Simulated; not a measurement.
Convergence test: the plane-wave cutoff (density cutoff scaled with it) is varied and all else is held.
System: P (Pm-3m, 1 atom in the cell).
Method: DFT PBE+D3(BJ), scalar-relativistic, plane waves, PAW; 20×20×20 k-mesh, Fermi–Dirac smearing of 0.15 eV.
ΔE is the free energy less its value at the largest setting, 800 eV.
Dashed lines or grey bands mark the tolerance: 1 meV/atom.
Values: 300 eV, 350 eV, 420 eV and 800 eV.

> How do the results converge (to 1 meV/atom)?

The free energy is within 1 meV/atom of the largest setting's value from 420 eV on. It is off by 43 meV/atom at 300 eV and 6.5 meV/atom at 350 eV (always above it). The smaller bases give higher energies, which fall towards the limit as the basis grows.

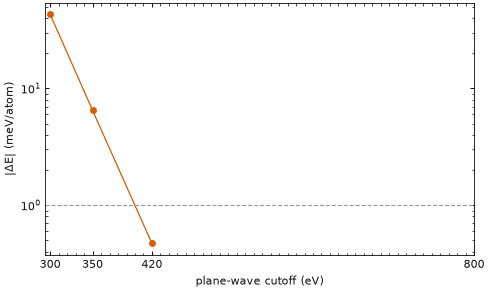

Time and hardware: 4 timed runs behind this (PBE+D3(BJ) phonon) took 23 to 56 s of wall time each, on one thread of Intel Xeon Platinum 8259CL (Skylake/Cascade Lake). The hosts were shared with other jobs. The program was a development build.
